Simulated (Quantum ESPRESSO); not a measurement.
Relaxation of cell and atoms of NaF (part 2 of 2)

Continued. System: NaF (2 atoms in the cell). Method: Kohn-Sham DFT of a periodic cell, PBEsol with rVV10, GBRV 1.5 PBEsol, no spin polarisation (Quantum ESPRESSO 7.5); cutoff 612.26 eV, 8×8×8 k-mesh, fixed occupations. The structure derives from an entry of the Crystallography Open Database.

Geometry of the input (Å; fractional positions):
```
0.0000  2.3200  2.3200
2.3200  0.0000  2.3200
2.3200  2.3200  0.0000
Na 0.0002  -0.0036  0.0042
F  0.5009  0.4953  0.5065
```

**The program's output, continued**
```
     iteration #  3     ecut=    45.00 Ry     beta= 0.50
     Davidson diagonalization with overlap
     ethr =  3.85E-09,  avg # of iterations =  2.0

     total energy              =    -143.80768444 Ry
     estimated scf accuracy    <       0.00000005 Ry

     iteration #  4     ecut=    45.00 Ry     beta= 0.50
     Davidson diagonalization with overlap
     ethr =  3.10E-10,  avg # of iterations =  1.0

     total energy              =    -143.80768466 Ry
     estimated scf accuracy    <          4.4E-10 Ry

     iteration #  5     ecut=    45.00 Ry     beta= 0.50
     Davidson diagonalization with overlap
     ethr =  2.74E-12,  avg # of iterations =  2.0

     total energy              =    -143.80768471 Ry
     estimated scf accuracy    <          6.3E-11 Ry

     iteration #  6     ecut=    45.00 Ry     beta= 0.50
     Davidson diagonalization with overlap
     ethr =  3.94E-13,  avg # of iterations =  2.0

     End of self-consistent calculation

     Number of k-points >= 100: set verbosity='high' to print the bands.

     highest occupied, lowest unoccupied level (ev):     0.9108    7.0343

!    total energy              =    -143.80768473 Ry
     estimated scf accuracy    <          1.4E-12 Ry

     The total energy is the sum of the following terms:
     one-electron contribution =     -85.07504278 Ry
     hartree contribution      =      49.27496065 Ry
     xc contribution           =     -23.34657887 Ry
     ewald contribution        =     -84.66102373 Ry

     convergence has been achieved in   6 iterations

     Forces acting on atoms (cartesian axes, Ry/au):

     atom    1 type  1   force =     0.00014336    0.00036854   -0.00005092
     atom    2 type  2   force =    -0.00014336   -0.00036854    0.00005092

     Total force =     0.000564     Total SCF correction =     0.000007

     Computing stress (Cartesian axis) and pressure

          total   stress  (Ry/bohr**3)                   (kbar)     P=        0.41
   0.00000282   0.00000000  -0.00000000            0.41        0.00       -0.00
   0.00000000   0.00000271  -0.00000000            0.00        0.40       -0.00
  -0.00000000  -0.00000000   0.00000284           -0.00       -0.00        0.42

     Energy error            =      5.0E-05 Ry
     Gradient error          =      3.7E-04 Ry/Bohr
     Cell gradient error     =      4.2E-01 kbar

     number of scf cycles    =   4
     number of bfgs steps    =   3

     enthalpy           old  =    -143.8076346850 Ry
     enthalpy           new  =    -143.8076847296 Ry

     CASE: enthalpy          _new < enthalpy          _old

     new trust radius        =       0.0005188759 bohr
     new conv_thr            =            4.0E-12 Ry

     new unit-cell volume =    162.57920 a.u.^3 (    24.09175 Ang^3 )
     density =      2.89406 g/cm^3

CELL_PARAMETERS (alat=  6.20014504)
  -0.000002212   0.698691425   0.698669760
   0.698672169  -0.000001645   0.698669194
   0.698669246   0.698687935   0.000001278

ATOMIC_POSITIONS (alat)
Na               0.0006489324        0.0036586569       -0.0024364758
F                0.6996939551        0.7033131636        0.6960999426

     NEW-OLD atomic charge density approx. for the potential
     New effective cutoffs (rho, wfc):  367.65   46.09

     Self-consistent Calculation

     iteration #  1     ecut=    45.00 Ry     beta= 0.50
     Davidson diagonalization with overlap
     ethr =  1.00E-06,  avg # of iterations =  2.0

     Threshold (ethr) on eigenvalues was too large:
     Diagonalizing with lowered threshold

     Davidson diagonalization with overlap
     ethr =  5.86E-11,  avg # of iterations =  3.0

     total energy              =    -143.80768513 Ry
     estimated scf accuracy    <       0.00000001 Ry

     iteration #  2     ecut=    45.00 Ry     beta= 0.50
     Davidson diagonalization with overlap
     ethr =  6.83E-11,  avg # of iterations =  2.0

     total energy              =    -143.80768514 Ry
     estimated scf accuracy    <          2.1E-09 Ry

     iteration #  3     ecut=    45.00 Ry     beta= 0.50
     Davidson diagonalization with overlap
     ethr =  1.29E-11,  avg # of iterations =  2.0

     total energy              =    -143.80768514 Ry
     estimated scf accuracy    <          3.1E-10 Ry

     iteration #  4     ecut=    45.00 Ry     beta= 0.50
     Davidson diagonalization with overlap
     ethr =  1.93E-12,  avg # of iterations =  2.0

     total energy              =    -143.80768514 Ry
     estimated scf accuracy    <          7.1E-12 Ry

     iteration #  5     ecut=    45.00 Ry     beta= 0.50
     Davidson diagonalization with overlap
     ethr =  1.00E-13,  avg # of iterations =  1.0

     End of self-consistent calculation

     Number of k-points >= 100: set verbosity='high' to print the bands.

     highest occupied, lowest unoccupied level (ev):     0.9063    7.0265

!    total energy              =    -143.80768514 Ry
     estimated scf accuracy    <          1.3E-13 Ry

     The total energy is the sum of the following terms:
     one-electron contribution =     -85.10353310 Ry
     hartree contribution      =      49.28605186 Ry
     xc contribution           =     -23.34628515 Ry
     ewald contribution        =     -84.64391874 Ry

     convergence has been achieved in   5 iterations

     Forces acting on atoms (cartesian axes, Ry/au):

     atom    1 type  1   force =     0.00013050    0.00033545   -0.00004635
     atom    2 type  2   force =    -0.00013050   -0.00033545    0.00004635

     Total force =     0.000513     Total SCF correction =     0.000002

     Computing stress (Cartesian axis) and pressure

          total   stress  (Ry/bohr**3)                   (kbar)     P=        0.07
   0.00000051   0.00000000  -0.00000000            0.07        0.00       -0.00
   0.00000000   0.00000040  -0.00000000            0.00        0.06       -0.00
  -0.00000000  -0.00000000   0.00000053           -0.00       -0.00        0.08

     Energy error            =      4.1E-07 Ry
     Gradient error          =      3.4E-04 Ry/Bohr
     Cell gradient error     =      7.7E-02 kbar

     bfgs converged in   5 scf cycles and   4 bfgs steps
     (criteria: energy <  1.0E-05 Ry, force <  4.0E-04 Ry/Bohr, cell <  3.0E-01 kbar)

     End of BFGS Geometry Optimization

     Final enthalpy           =    -143.8076851379 Ry

     File ./tmp/pwscf.bfgs deleted, as requested
Begin final coordinates
     new unit-cell volume =    162.57920 a.u.^3 (    24.09175 Ang^3 )
     density =      2.89406 g/cm^3

CELL_PARAMETERS (alat=  6.20014504)
  -0.000002212   0.698691425   0.698669760
   0.698672169  -0.000001645   0.698669194
   0.698669246   0.698687935   0.000001278

ATOMIC_POSITIONS (alat)
Na               0.0006489324        0.0036586569       -0.0024364758
F                0.6996939551        0.7033131636        0.6960999426
End final coordinates

     Final scf calculation at the relaxed structure.
     The G-vectors are recalculated for the final unit cell
     Results may differ from those at the preceding step.

     G-vector sticks info
     --------------------
     sticks:   dense  smooth     PW     G-vecs:    dense   smooth      PW
     Sum         931     463    151                18883     6615    1243

     Using Slab Decomposition

     bravais-lattice index     =            0
     lattice parameter (alat)  =       6.2001  a.u.
     unit-cell volume          =     162.5792 (a.u.)^3
     number of atoms/cell      =            2
     number of atomic types    =            2
     number of electrons       =        16.00
     number of Kohn-Sham states=           14
     kinetic-energy cutoff     =      45.0000  Ry
     charge density cutoff     =     360.0000  Ry
     scf convergence threshold =      4.0E-12
     mixing beta               =       0.5000
     number of iterations used =            8  plain     mixing
     press convergence thresh. =      3.0E-01
     Exchange-correlation= SLA+PW+PSX+PSC+VV10
                           (   1   4  10   8  26   0   0)

     celldm(1)=   6.200145  celldm(2)=   0.000000  celldm(3)=   0.000000
     celldm(4)=   0.000000  celldm(5)=   0.000000  celldm(6)=   0.000000

     crystal axes: (cart. coord. in units of alat)
               a(1) = (  -0.000002   0.698691   0.698670 )
               a(2) = (   0.698672  -0.000002   0.698669 )
               a(3) = (   0.698669   0.698688   0.000001 )

     reciprocal axes: (cart. coord. in units 2 pi/alat)
               b(1) = ( -0.715641  0.715621  0.715646 )
               b(2) = (  0.715641 -0.715623  0.715647 )
               b(3) = (  0.715647  0.715628 -0.715648 )

     PseudoPot. # 1 for Na read from file:
     na_pbesol_v1.5.uspp.F.UPF
     Pseudo is Ultrasoft, Zval =  9.0
     Generated by new atomic code, or converted to UPF format
     Using radial grid of  819 points,  5 beta functions with:
                l(1) =   0
                l(2) =   0
                l(3) =   1
                l(4) =   1
                l(5) =   2
     Q(r) pseudized with  8 coefficients,  rinner =    1.250   1.250   1.250
                                                       1.250   1.250

     PseudoPot. # 2 for F  read from file:
     f_pbesol_v1.4.uspp.F.UPF
     Pseudo is Ultrasoft, Zval =  7.0
     Generated by new atomic code, or converted to UPF format
     Using radial grid of  799 points,  4 beta functions with:
                l(1) =   0
                l(2) =   0
                l(3) =   1
                l(4) =   1
     Q(r) pseudized with  8 coefficients,  rinner =    0.950   0.950   0.950

     atomic species   valence    mass     pseudopotential
     Na                9.00    22.98980     Na( 1.00)
     F                 7.00    18.99840     F ( 1.00)

     No symmetry found

   Cartesian axes

     site n.     atom                  positions (alat units)
         1        Na     tau(   1) = (   0.0006489   0.0036587  -0.0024365  )
         2        F      tau(   2) = (   0.6996940   0.7033132   0.6960999  )

     number of k points=   260

     Number of k-points >= 100: set verbosity='high' to print them.

     Dense  grid:    18883 G-vectors     FFT dimensions: (  40,  40,  40)

     Smooth grid:     6615 G-vectors     FFT dimensions: (  27,  27,  27)

     Initial potential from superposition of free atoms

     starting charge      15.9936, renormalised to      16.0000
     Starting wfcs are    9 randomized atomic wfcs +    5 random wfcs

     Self-consistent Calculation

     iteration #  1     ecut=    45.00 Ry     beta= 0.50
     Davidson diagonalization with overlap
     c_bands:  1 eigenvalues not converged
     c_bands:  1 eigenvalues not converged
     c_bands:  1 eigenvalues not converged
     c_bands:  1 eigenvalues not converged
     c_bands:  1 eigenvalues not converged
     c_bands:  1 eigenvalues not converged
     c_bands:  1 eigenvalues not converged
     c_bands:  1 eigenvalues not converged
     c_bands:  1 eigenvalues not converged
     c_bands:  1 eigenvalues not converged
     c_bands:  1 eigenvalues not converged
     c_bands:  1 eigenvalues not converged
     c_bands:  1 eigenvalues not converged
     c_bands:  1 eigenvalues not converged
     ethr =  1.00E-06,  avg # of iterations = 13.2

     total energy              =    -143.75114116 Ry
     estimated scf accuracy    <       0.18311155 Ry

     iteration #  2     ecut=    45.00 Ry     beta= 0.50
     Davidson diagonalization with overlap
     ethr =  1.14E-03,  avg # of iterations =  2.0

     total energy              =    -143.80027485 Ry
     estimated scf accuracy    <       0.04214237 Ry

     iteration #  3     ecut=    45.00 Ry     beta= 0.50
     Davidson diagonalization with overlap
     ethr =  2.63E-04,  avg # of iterations =  2.0

     total energy              =    -143.80751839 Ry
     estimated scf accuracy    <       0.00220296 Ry

     iteration #  4     ecut=    45.00 Ry     beta= 0.50
     Davidson diagonalization with overlap
     ethr =  1.38E-05,  avg # of iterations =  1.1

     total energy              =    -143.80765266 Ry
     estimated scf accuracy    <       0.00002479 Ry

     iteration #  5     ecut=    45.00 Ry     beta= 0.50
     Davidson diagonalization with overlap
     ethr =  1.55E-07,  avg # of iterations =  2.2

     total energy              =    -143.80766026 Ry
     estimated scf accuracy    <       0.00000146 Ry

     iteration #  6     ecut=    45.00 Ry     beta= 0.50
     Davidson diagonalization with overlap
     ethr =  9.14E-09,  avg # of iterations =  2.0

     total energy              =    -143.80766060 Ry
     estimated scf accuracy    <       0.00000011 Ry

     iteration #  7     ecut=    45.00 Ry     beta= 0.50
     Davidson diagonalization with overlap
     ethr =  6.61E-10,  avg # of iterations =  1.0

     total energy              =    -143.80766060 Ry
     estimated scf accuracy    <       0.00000003 Ry

     iteration #  8     ecut=    45.00 Ry     beta= 0.50
     Davidson diagonalization with overlap
     ethr =  2.12E-10,  avg # of iterations =  2.0

     total energy              =    -143.80766061 Ry
     estimated scf accuracy    <          1.6E-09 Ry

     iteration #  9     ecut=    45.00 Ry     beta= 0.50
     Davidson diagonalization with overlap
     ethr =  9.83E-12,  avg # of iterations =  2.0

     total energy              =    -143.80766061 Ry
     estimated scf accuracy    <          1.5E-10 Ry

     iteration # 10     ecut=    45.00 Ry     beta= 0.50
     Davidson diagonalization with overlap
     ethr =  9.50E-13,  avg # of iterations =  1.8

     End of self-consistent calculation

     Number of k-points >= 100: set verbosity='high' to print the bands.

     highest occupied, lowest unoccupied level (ev):     0.9063    7.0264

!    total energy              =    -143.80766061 Ry
     estimated scf accuracy    <          1.3E-12 Ry

     The total energy is the sum of the following terms:
     one-electron contribution =     -85.10345365 Ry
     hartree contribution      =      49.28597709 Ry
     xc contribution           =     -23.34626532 Ry
     ewald contribution        =     -84.64391874 Ry

     convergence has been achieved in  10 iterations

     Forces acting on atoms (cartesian axes, Ry/au):

     atom    1 type  1   force =     0.00013062    0.00033578   -0.00004637
     atom    2 type  2   force =    -0.00013062   -0.00033578    0.00004637

     Total force =     0.000514     Total SCF correction =     0.000000

     Computing stress (Cartesian axis) and pressure

          total   stress  (Ry/bohr**3)                   (kbar)     P=        0.02
   0.00000014   0.00000000  -0.00000000            0.02        0.00       -0.00
   0.00000000   0.00000003  -0.00000000            0.00        0.00       -0.00
  -0.00000000  -0.00000000   0.00000015           -0.00       -0.00        0.02

=------------------------------------------------------------------------------=
   JOB DONE.
=------------------------------------------------------------------------------=
```

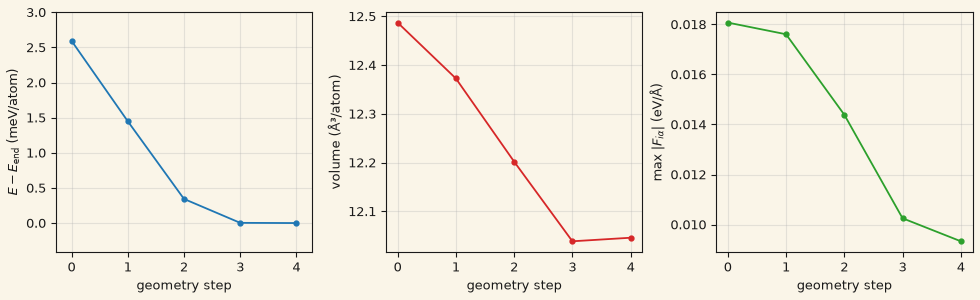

Figure 1. Progress of the relaxation, step by step (steps are counted from 0).

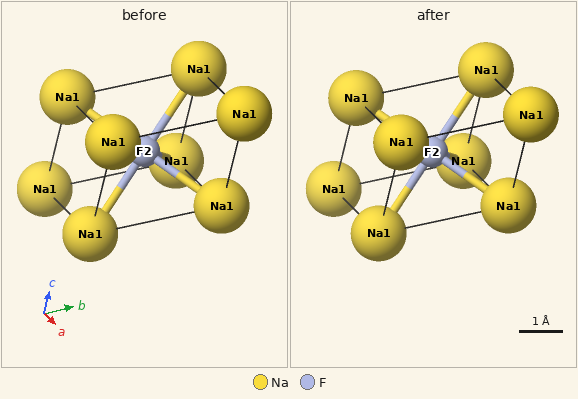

Figure 2. Before (left) and after (right) the relaxation, at one scale (ball-and-stick view of the cell of the calculation, seen slightly off an axis). No atom moves by more than 0.005 Å relative to the cell. The volume changes by −3.5 %, with a = b = c 3.281 → 3.242 Å (−1.2 %). Among the contacts that change: Na1–F2 2.327 → 2.296 Å. The space group (tolerance 0.01 Å) goes from I4mm (No. 107) to Fm-3m (No. 225). After 4 geometry steps the energy has fallen by 2.6 meV per atom. The largest force component goes from 0.018 to 0.0093 eV/Å. (Atoms are counted from 1 in the order of the input.)

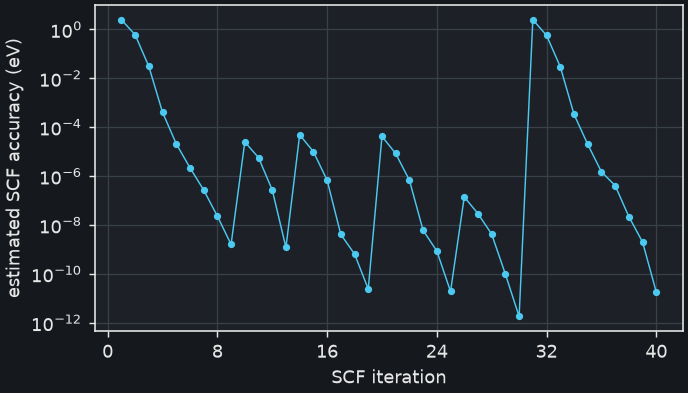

Figure 3. Convergence of the self-consistent field: estimated SCF accuracy against the iteration. The field takes 40 iterations in all.

**Key numbers**

- outcome: converged
- space group (tolerance 0.01 Å): I4mm (107) → Fm-3m (225)
- electrons treated: 16
- free energy: −1956.6029 eV
- gap on the k-point mesh: 6.12 eV
- pressure: 0.00 GPa
- final volume: 24.09 Å³
- largest force (length of the vector) at the end: 0.009 eV/Å
- final cell: a = 3.242 Å, b = 3.242 Å, c = 3.242 Å, α = 60.00°, β = 60.00°, γ = 60.00°
- wall time: 3.3 min
- peak memory: 0.13 GiB

**Remarks**

The record of the run, not the program, notes: rVV10 parameter b fitted to another functional. Points of doubt noted for this run: rvv10 parameter b fitted to another functional.

Hardware: one thread of Arm Neoverse V2. The host was shared with other jobs.
